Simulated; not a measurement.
**CsPbBr3: 5 runs along one coordinate**

System: CsPbBr3 (P4/mmm, 5 atoms in the cell).
Method: DFT PBEsol, scalar-relativistic, plane waves, PAW, no spin polarisation.

The 5 runs differ only in the geometry, by a strain of the cell at fixed fractional positions. Against run 3, the strain is εzz = η. The structure derives from an entry of the Crystallography Open Database.

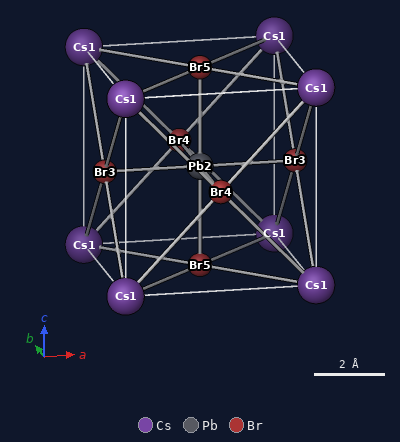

Figure 1. The structure of run 3 (ball-and-stick view of the cell of the calculation, seen slightly off an axis; atoms are numbered from 1 in the order of the input).

## Input of run 3
```yaml
crystal:
  lattice:
    - [5.5765, 0.0, 0.0]
    - [0.0, 5.5765, 0.0]
    - [0.0, 0.0, 5.87]
  atoms:
    - { symbol: Cs, position: [0.0, 0.0, 0.0] }
    - { symbol: Pb, position: [0.5, 0.5, 0.5] }
    - { symbol: Br, position: [0.0, 0.5, 0.5] }
    - { symbol: Br, position: [0.5, 0.0, 0.5] }
    - { symbol: Br, position: [0.5, 0.5, 0.0] }
basis:
  ecutwfc: 420
kpoints:
  mp_grid: { grid: [6, 6, 6] }
hamiltonian:
  xc: pbesol
scf:
  occupations: { method: gaussian, width: 0.05 }
output:
  forces: true
  stress: true
  eigenvalues: true
```

Lattice vectors (Å) and fractional positions of run 3:
```
   5.576500    0.000000    0.000000
   0.000000    5.576500    0.000000
   0.000000    0.000000    5.870000
Cs  0.000000  0.000000  0.000000
Pb  0.500000  0.500000  0.500000
Br  0.000000  0.500000  0.500000
Br  0.500000  0.000000  0.500000
Br  0.500000  0.500000  0.000000
```

Run 4 differs from it as follows:
```diff
-    - [0.0, 0.0, 5.87]
+    - [0.0, 0.0, 6.01675]
```

## Results, with one run withheld

```tsv
run	strain parameter η (%)	free energy per atom, from the lowest run given (meV)	pressure (GPa)	gap on the mesh (eV)
1	−5.0000	29.77	4.82	0.64
2	−2.5000	9.16	3.83	0.64
3	0.0000	0.00	3.04	0.62
4	2.5000	?	?	?
5	5.0000	5.06	1.94	0.58
```

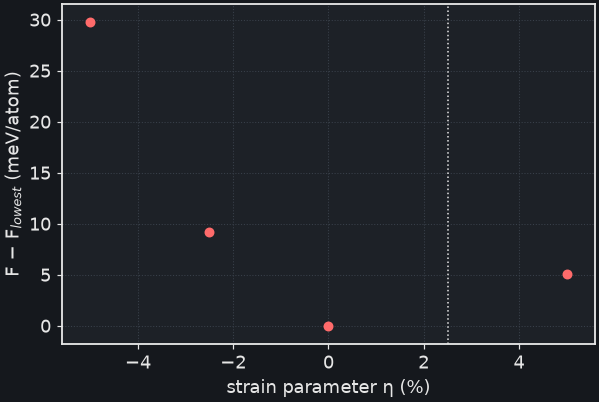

Figure 2. Free energy per atom of the runs given; the dotted line marks run 4.

What should run 4 give?

A quadratic polynomial in the coordinate, fitted to the 4 runs given, misses them by at most 0.80 meV per atom. With x = η + 0.6250, it reads F = 1.201 − 3.3268 x + 0.71655 x² (meV per atom). At run 4 it gives −2.20 meV per atom, and the run itself gives −0.61. The fit has its minimum at η = 1.6964 %. The gap on the mesh goes, without turning, from 0.64 eV in run 1 to 0.58 eV in run 5; run 4 has 0.60 eV. These are gaps of this functional on this mesh, which can miss the band edges; they aren't the measured gap.

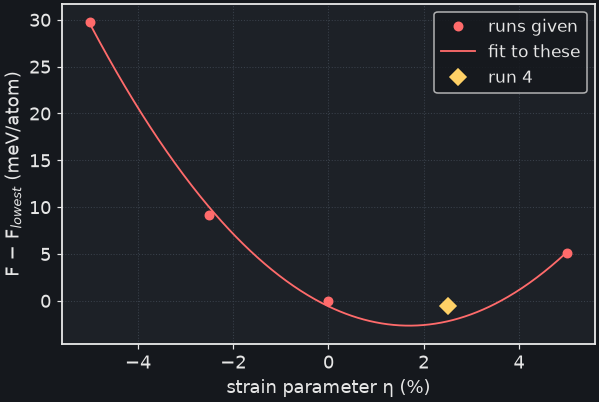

Figure 3. The fit and the withheld run.

## Output, shortened to warnings, some set-up lines, iterations and results (run 4)
```
Basis set: ecut = 420 eV, 3665 PW (Γ), exchange–correlation on 80×80×90 points (8 copies of the dense FFT grid, shifted against one another)
Symmetry: 16 space group operations
k-points: 40 of 216
Initial density: superposition of atomic densities (neutral atoms: chi_scale 0, normalization atom), corrected by the library's trained network
[...]
SCF iter   1: F=—  HF=-25556.251740 eV  |F-HF|=—  |Δ(HF+E_count)|=         —  Δρ=1.80e-3  dr2=9.56e-3  ethr=1.77e-3  ⟨swp⟩=8.1  Hψ=6017  notcnv=0
SCF iter   2: F=—  HF=-25556.250315 eV  |F-HF|=—  |Δ(HF+E_count)|=   1.43e-3  Δρ=8.62e-4  dr2=1.74e-3  ethr=2.17e-5  ⟨swp⟩=2.2  Hψ=2104  notcnv=0  defer=9
SCF iter   3: F=—  HF=-25556.250294 eV  |F-HF|=—  |Δ(HF+E_count)|=   2.10e-5  Δρ=2.23e-4  dr2=1.10e-4  ethr=3.96e-6  ⟨swp⟩=2.1  Hψ=1832  notcnv=0
SCF iter   4: F=—  HF=-25556.250344 eV  |F-HF|=—  |Δ(HF+E_count)|=   4.93e-5  Δρ=6.04e-5  dr2=9.52e-6  ethr=2.50e-7  ⟨swp⟩=2.1  Hψ=1829  notcnv=0
SCF iter   5: F=—  HF=-25556.250276 eV  |F-HF|=—  |Δ(HF+E_count)|=   6.79e-5  Δρ=1.56e-5  dr2=8.32e-7  ethr=2.16e-8  ⟨swp⟩=2.0  Hψ=1849  notcnv=0
SCF iter   6: F=-25556.250277 eV  HF=-25556.250277 eV  |F-HF|=4.33e-8  |Δ(HF+E_count)|=   1.06e-6  Δρ=3.26e-6  dr2=3.56e-8  ethr=2.27e-10  ⟨swp⟩=8.4  Hψ=5670  notcnv=0
SCF 1 converged in 6 iterations: F = -25556.250277 eV  dr2 = 3.56e-8
SCF converged after 6 iterations
Free energy (F): -25556.250277 eV
Harris-Foulkes:  -25556.250277 eV  (|F-HF|=4.33e-8)
Internal energy: -25556.250277 eV  (E = F + TS)
E sigma→0 (E₀):  -25556.250277 eV
Fermi energy:    5.304602 eV
--- Per-component energies (eV) ---
  E_band       = -215.294835
  E_kinetic    = 833.639038
  E_local      = -2582.849986  (includes V_loc(G=0)·N_el)
  E_nonlocal   = 595.744620
  E_hartree    = 949.701128
  E_xc         = -1178.942906
  E_vxc        = -573.517833  (∫ρ·V_xc dr)
  E_paw        = -21845.301969  (= ΣΔE_a)
  E_vpaw       = -387.715404  (= ΣTr[D̂ρ^β])
  E_aug_tail   = 0.000042  (compensation charges beyond the density's cutoff)
  E_ewald      = -2328.723331
  E_core_change = 0.483088  (= ΣΔE_core)
  E_smearing   = -0.000000  (= −TS)
  E_closure    = -0.000000  (closes the sum)
  Σ components = -25556.250277   (vs F -25556.250277, Δ=0.00e0)
--- Forces (eV/Å), atoms counted from 1 ---
  atom   1  Cs    -0.00000000    -0.00000000     0.00000000
  atom   2  Pb     0.00000000     0.00000000     0.00000000
  atom   3  Br     0.00000000     0.00000000     0.00000000
  atom   4  Br     0.00000000     0.00000000     0.00000000
  atom   5  Br     0.00000000     0.00000000     0.00000000
  max |Σ_I F_I| component: 9.96e-29 eV/Å
--- Stress (GPa, compression-positive) ---
        3.889740       0.000000       0.000000
        0.000000       3.889740       0.000000
        0.000000       0.000000      -0.502744
  P = ⅓ Tr σ = 2.4256 GPa (24.256 kbar)
```

Notes: Spin–orbit coupling is left out, which matters for Pb.

Time and hardware: 5 timed runs behind this (PBEsol single point; inputs of 5 atoms) needed 4.3 to 7.9 s of wall time each (median 7.5 s), on one thread (processor not recorded). The program was a development build.
